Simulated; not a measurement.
# BaTiO$_{3}$: a changed input and its effect

System: BaTiO$_{3}$ (Cm, 5 atoms in the cell).
Method of run 1: DFT PBE, scalar-relativistic, plane waves, PAW, no spin polarisation.

The structure derives from an entry of the Crystallography Open Database. Text and figures count atoms from 1; the logs count them from 0 in places.

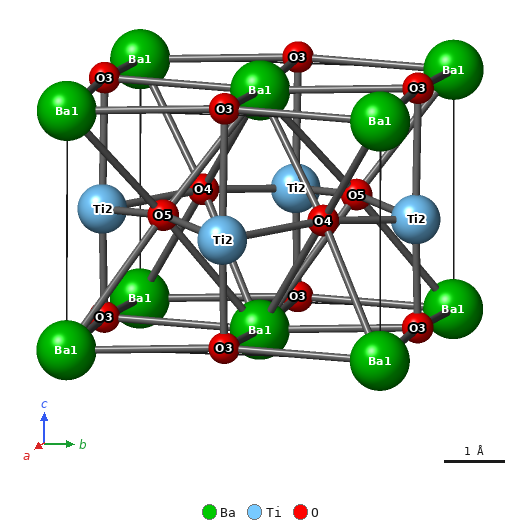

Figure 1. The structure (ball-and-stick view of the cell 2 times as large as that of the calculation, set on its symmetry axes, seen slightly off an axis; atoms are numbered from 1 in the order of the input). An atom can appear more than once, as a periodic image.

**The input, run 1**
```yaml
crystal:
  lattice:
    - [2.6912864496, 1.6529946342, 2.356300394]
    - [-2.6912864496, 1.6529946342, 2.356300394]
    - [0.0, -3.3059892684, 2.356300394]
  atoms:
    - { symbol: Ba, position: [0.0049545205, 0.0049545205, 0.0049545205] }
    - { symbol: Ti, position: [0.5191875227, 0.5191875227, 0.5191875227] }
    - { symbol: O, position: [0.4883938465, 0.4883938465, 0.9777702638] }
    - { symbol: O, position: [0.4883938465, 0.9777702638, 0.4883938465] }
    - { symbol: O, position: [0.9777702638, 0.4883938465, 0.4883938465] }
basis:
  ecutwfc: 420
kpoints:
  mp_grid: { grid: [6, 6, 6] }
hamiltonian:
  xc: pbe
scf:
  occupations: { method: gaussian, width: 0.05 }
output:
  forces: true
  stress: true
  eigenvalues: true
```

Launched with:
```bash
dft run input.yaml --threads 1 --pin off --max-ram 2560MiB --backend cpu --events-out ev --progress --plain --runs-dir out
```

Hardware: 1 thread of Arm Neoverse V2, 24 GiB of memory available, shared host.

**Output, shortened to warnings, some set-up lines, iterations and results (run 1)**
```
Basis set: ecut = 420 eV, 1249 PW (Γ), exchange–correlation on 54×54×60 points (8 copies of the dense FFT grid, shifted against one another)
Symmetry: 2 space group operations
k-points: 68 of 216 (time reversal used)
Initial density: superposition of atomic densities (neutral atoms: chi_scale 0, normalization atom), corrected by the library's trained network
[...]
SCF iter   1: F=—  HF=-10159.373176 eV  |F-HF|=—  |Δ(HF+E_count)|=         —  Δρ=1.40e-3  dr2=5.78e-4  ethr=1.77e-3  ⟨swp⟩=6.1  Hψ=8540  notcnv=0
SCF iter   2: F=—  HF=-10159.373607 eV  |F-HF|=—  |Δ(HF+E_count)|=   4.32e-4  Δρ=7.22e-4  dr2=1.54e-4  ethr=1.44e-6  ⟨swp⟩=2.0  Hψ=3595  notcnv=0
SCF iter   3: F=—  HF=-10159.373818 eV  |F-HF|=—  |Δ(HF+E_count)|=   2.11e-4  Δρ=1.48e-4  dr2=1.56e-5  ethr=3.85e-7  ⟨swp⟩=2.9  Hψ=3115  notcnv=0
SCF iter   4: F=—  HF=-10159.373658 eV  |F-HF|=—  |Δ(HF+E_count)|=   1.61e-4  Δρ=4.95e-5  dr2=2.04e-6  ethr=3.91e-8  ⟨swp⟩=2.0  Hψ=2978  notcnv=0
SCF iter   5: F=-10159.373658 eV  HF=-10159.373658 eV  |F-HF|=4.77e-8  |Δ(HF+E_count)|=   6.54e-8  Δρ=1.51e-5  dr2=5.17e-8  ethr=5.11e-9  ⟨swp⟩=2.1  Hψ=2528  notcnv=0
SCF iter   6: F=-10159.373658 eV  HF=-10159.373658 eV  |F-HF|=7.57e-10  |Δ(HF+E_count)|=   5.75e-8  Δρ=3.39e-6  dr2=3.73e-9  ethr=1.29e-10  ⟨swp⟩=6.7  Hψ=8138  notcnv=0
SCF 1 converged in 6 iterations: F = -10159.373658 eV  dr2 = 3.73e-9
SCF converged after 6 iterations
Free energy (F): -10159.373658 eV
Harris-Foulkes:  -10159.373658 eV  (|F-HF|=7.57e-10)
Internal energy: -10159.373658 eV  (E = F + TS)
E sigma→0 (E₀):  -10159.373658 eV
Fermi energy:    11.877456 eV
--- Per-component energies (eV) ---
  E_band       = -126.841497
  E_kinetic    = 976.313472
  E_local      = -2112.390605  (includes V_loc(G=0)·N_el)
  E_nonlocal   = 204.630755
  E_hartree    = 831.696678
  E_xc         = -492.838420
  E_vxc        = -547.982322  (∫ρ·V_xc dr)
  E_paw        = -6745.875840  (= ΣΔE_a)
  E_vpaw       = -310.815226  (= ΣTr[D̂ρ^β])
  E_aug_tail   = 0.007396  (compensation charges beyond the density's cutoff)
  E_ewald      = -2820.917094
  E_smearing   = -0.000000  (= −TS)
  E_closure    = -0.000000  (closes the sum)
  Σ components = -10159.373658   (vs F -10159.373658, Δ=0.00e0)
--- Forces (eV/Å), atoms counted from 1 ---
  atom   1  Ba     0.00000000    -0.01453563    -0.03900856
  atom   2  Ti     0.00000000    -0.41978001    -0.75898342
  atom   3  O      0.00000000    -0.20831448     0.09324317
  atom   4  O     -0.75047575     0.32130689     0.35235591
  atom   5  O      0.75047575     0.32130689     0.35235591
  max |Σ_I F_I| component: 3.70e-5 eV/Å
--- Stress (GPa, compression-positive) ---
       22.061055       0.000000       0.000000
        0.000000       7.037038      -0.177915
        0.000000      -0.177916       6.256942
  P = ⅓ Tr σ = 11.7850 GPa (117.850 kbar)
```

The input of run 2 differs as follows (lines with − go, lines with + come):
```diff
-    - [2.6912864496, 1.6529946342, 2.356300394]
-    - [-2.6912864496, 1.6529946342, 2.356300394]
+    - [2.9919088721, 1.6529946342, 2.356300394]
+    - [-2.9919088721, 1.6529946342, 2.356300394]
+  initial_density: { chi_scale: 0.3 }
```

How does run 2 compare with run 1?

With the same functional and potentials, run 2 lies 28.6 meV per atom lower. The gap on the mesh goes from 2.64 to 2.38 eV. The pressure goes from 11.79 to −6.16 GPa. The largest force goes from 0.889 to 0.513 eV/Å. The volume per atom goes from 12.58 to 13.98 Å³. The SCF takes 11 iterations against 6. The plane waves at Γ go from 1249 to 1365. On the same kind of shared host run 2 took about 2 times as long. The two runs start from different initial densities, which also moves the count.

**Output, shortened to warnings, some set-up lines, iterations and results (run 2)**
```
Basis set: ecut = 420 eV, 1365 PW (Γ), exchange–correlation on 60×60×60 points (8 copies of the dense FFT grid, shifted against one another)
Symmetry: 2 space group operations
k-points: 68 of 216 (time reversal used)
Initial density: superposition of atomic densities (chi_scale 0.3, normalization cell, long waves kept (reshape's long-wave potential 0.00 eV rms))
[...]
SCF iter   1: F=—  HF=-10214.707583 eV  |F-HF|=—  |Δ(HF+E_count)|=         —  Δρ=7.45e-1  dr2=4.93e2  ethr=3.10e-3  ⟨swp⟩=10.8  Hψ=13976  notcnv=0
SCF iter   2: F=—  HF=-10167.217810 eV  |F-HF|=—  |Δ(HF+E_count)|=    4.75e1  Δρ=2.21e-1  dr2=2.62e1  ethr=3.10e-3  ⟨swp⟩=12.5  Hψ=11225  notcnv=0  defer=15
SCF iter   3: F=—  HF=-10161.236240 eV  |F-HF|=—  |Δ(HF+E_count)|=    5.98e0  Δρ=8.81e-2  dr2=5.50e0  ethr=3.10e-3  ⟨swp⟩=6.8  Hψ=5194  notcnv=0  defer=74
SCF iter   4: F=—  HF=-10159.571961 eV  |F-HF|=—  |Δ(HF+E_count)|=    1.66e0  Δρ=1.44e-2  dr2=1.36e-1  ethr=3.10e-3  ⟨swp⟩=7.0  Hψ=5724  notcnv=0  defer=73
SCF iter   5: F=—  HF=-10159.546932 eV  |F-HF|=—  |Δ(HF+E_count)|=   2.50e-2  Δρ=1.31e-2  dr2=1.49e-1  ethr=3.39e-4  ⟨swp⟩=3.0  Hψ=3444  notcnv=0  defer=71
SCF iter   6: F=—  HF=-10159.521539 eV  |F-HF|=—  |Δ(HF+E_count)|=   2.54e-2  Δρ=3.61e-3  dr2=1.50e-2  ethr=3.39e-4  ⟨swp⟩=2.7  Hψ=2564  notcnv=0  defer=68
SCF iter   7: F=—  HF=-10159.517157 eV  |F-HF|=—  |Δ(HF+E_count)|=   4.38e-3  Δρ=2.28e-3  dr2=4.75e-3  ethr=3.74e-5  ⟨swp⟩=2.1  Hψ=2968  notcnv=0  defer=68
SCF iter   8: F=—  HF=-10159.516395 eV  |F-HF|=—  |Δ(HF+E_count)|=   7.62e-4  Δρ=6.64e-4  dr2=4.28e-4  ethr=1.19e-5  ⟨swp⟩=2.0  Hψ=2284  notcnv=0  defer=68
SCF iter   9: F=—  HF=-10159.516308 eV  |F-HF|=—  |Δ(HF+E_count)|=   8.67e-5  Δρ=1.75e-4  dr2=3.25e-5  ethr=1.07e-6  ⟨swp⟩=2.4  Hψ=2610  notcnv=0  defer=68
SCF iter  10: F=—  HF=-10159.516481 eV  |F-HF|=—  |Δ(HF+E_count)|=   1.73e-4  Δρ=2.15e-5  dr2=2.03e-7  ethr=8.11e-8  ⟨swp⟩=2.0  Hψ=2866  notcnv=0  defer=68
SCF iter  11: F=-10159.516481 eV  HF=-10159.516481 eV  |F-HF|=7.41e-9  |Δ(HF+E_count)|=   8.07e-8  Δρ=6.91e-6  dr2=2.49e-8  ethr=2.50e-10  ⟨swp⟩=17.8  Hψ=13601  notcnv=0
SCF 1 converged in 11 iterations: F = -10159.516481 eV  dr2 = 2.49e-8
SCF converged after 11 iterations
Free energy (F): -10159.516481 eV
Harris-Foulkes:  -10159.516481 eV  (|F-HF|=7.41e-9)
Internal energy: -10159.516481 eV  (E = F + TS)
E sigma→0 (E₀):  -10159.516481 eV
Fermi energy:    10.298648 eV
--- Per-component energies (eV) ---
  E_band       = -186.888768
  E_kinetic    = 963.938459
  E_local      = -2233.820187  (includes V_loc(G=0)·N_el)
  E_nonlocal   = 203.616460
  E_hartree    = 865.690232
  E_xc         = -489.533492
  E_vxc        = -543.445814  (∫ρ·V_xc dr)
  E_paw        = -6744.085676  (= ΣΔE_a)
  E_vpaw       = -308.566095  (= ΣTr[D̂ρ^β])
  E_aug_tail   = 0.007436  (compensation charges beyond the density's cutoff)
  E_ewald      = -2725.329713
  E_smearing   = -0.000000  (= −TS)
  E_closure    = 0.000000  (closes the sum)
  Σ components = -10159.516481   (vs F -10159.516481, Δ=0.00e0)
--- Forces (eV/Å), atoms counted from 1 ---
  atom   1  Ba     0.00000000     0.00114054     0.03466928
  atom   2  Ti     0.00000000     0.18407503     0.42556646
  atom   3  O      0.00000000     0.15475851    -0.07487969
  atom   4  O      0.44414551    -0.17001229    -0.19268474
  atom   5  O     -0.44414551    -0.17001229    -0.19268474
  max |Σ_I F_I| component: 5.05e-5 eV/Å
--- Stress (GPa, compression-positive) ---
      -11.795708       0.000000       0.000000
        0.000000      -3.707907       0.533007
        0.000000       0.533005      -2.977373
  P = ⅓ Tr σ = -6.1603 GPa (-61.603 kbar)
```

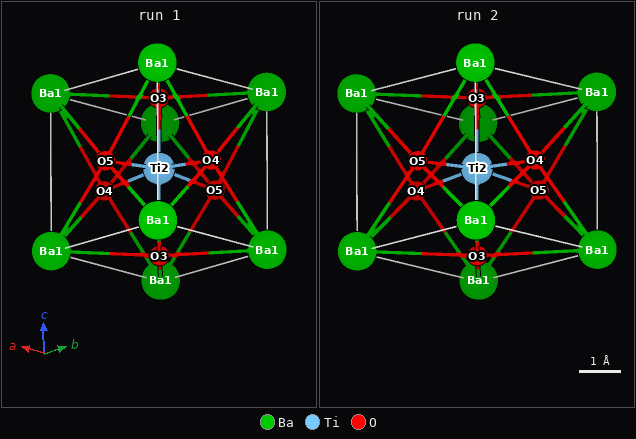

Figure 2. The two input geometries at one scale (ball-and-stick view of the cell of the calculation, seen at an oblique angle). No atom moves by more than 0.005 Å relative to the cell. Cell: a = b 3.941 → 4.152 Å (+5.4 %), c stays at 4.060 Å, γ 86.2° → 92.2°. Volume +11.2 %. Among the contacts that change: Ba1–O3 2.695 → 2.995 Å, Ti2–O4 1.807 → 1.917 Å, Ba1–O4 2.739 → 2.819 Å.

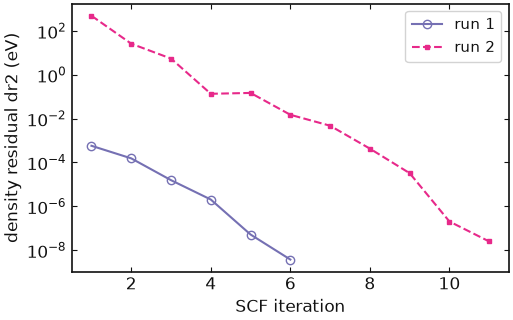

Figure 3. Convergence of the two runs: density residual dr2 against the SCF iteration. Run 1 takes 6 iterations in all, and run 2 takes 11.

**The two runs side by side**

| quantity | run 1 | run 2 |
| --- | --- | --- |
| outcome | converged | converged |
| free energy per atom (eV) | −2031.8747 | −2031.9033 |
| gap on the mesh (eV) | 2.64 | 2.38 |
| pressure (GPa) | 11.79 | −6.16 |
| volume per atom (Å³) | 12.58 | 13.98 |
| largest force (eV/Å) | 0.889 | 0.513 |
| SCF iterations | 6 | 11 |
| irreducible k-points | 68 | 68 |
| plane waves at Γ | 1249 | 1365 |
| wall time (shared host) | 11 s | 21 s |
